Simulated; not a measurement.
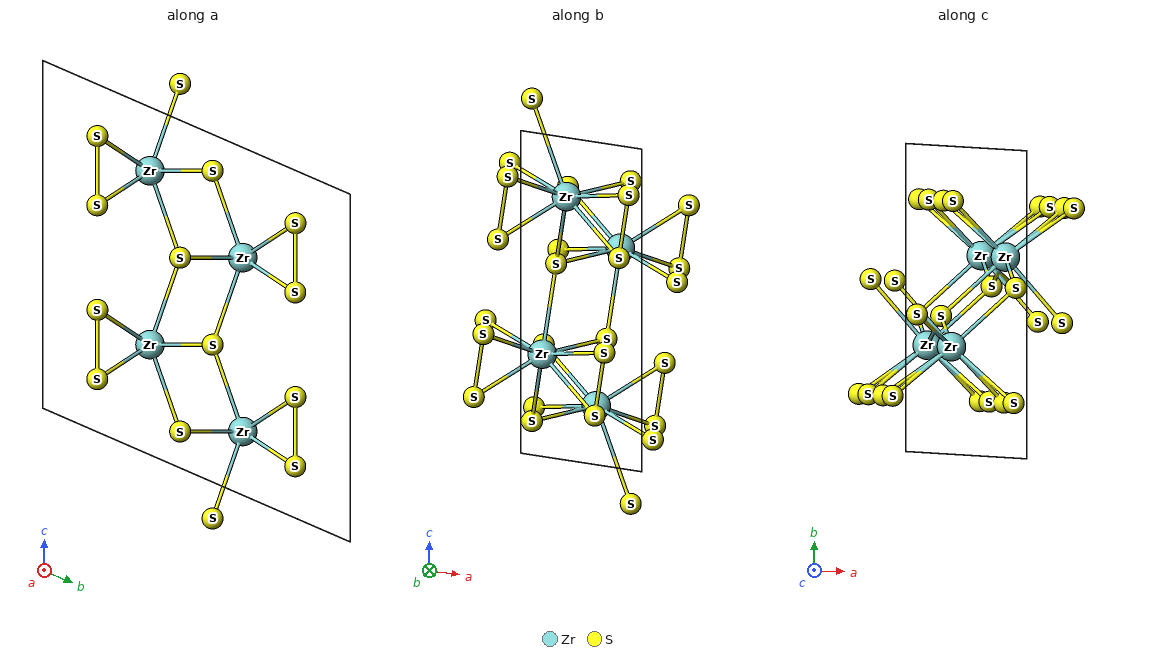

This ball-and-stick model is shown along the a axis, along the b axis and along the c axis. The parallelepiped is the conventional unit cell. Some atoms of the next cells are drawn as well.

The box has a = 3.65 Å, b = 10.00 Å, c = 10.47 Å, α = 113.26°, β = 98.01°, γ = 90.00°.

The composition is ZrS$_{3}$.

Which of the 230 space groups is it?

P-1 (No. 2).

Describe the environment of the Zr atoms.

Each Zr has eight S at about 2.6 to 3.1 Å. Some metal-metal contacts may not be counted.

How far does the bonding extend?

The contacts within bonding distance build ZrS3 layers parallel to (010).

The cell started as a structure listed in the Materials Project. The cell was then strained or its atoms displaced on purpose. It was run through an electronic-structure code as a DFT input.

At this level of theory the run's own cell isn't at rest (forces up to 1.6 eV/Å), so its distances can differ from those at equilibrium, the more so the softer the solid.

Run time: the r2SCAN single point behind this (16 atoms in its input) took 1.9 min on 2 threads of Intel Xeon at 2.5 GHz (Skylake/Cascade Lake), with a peak memory of 1.8 GiB. The host was shared with other jobs. The program was a development build.
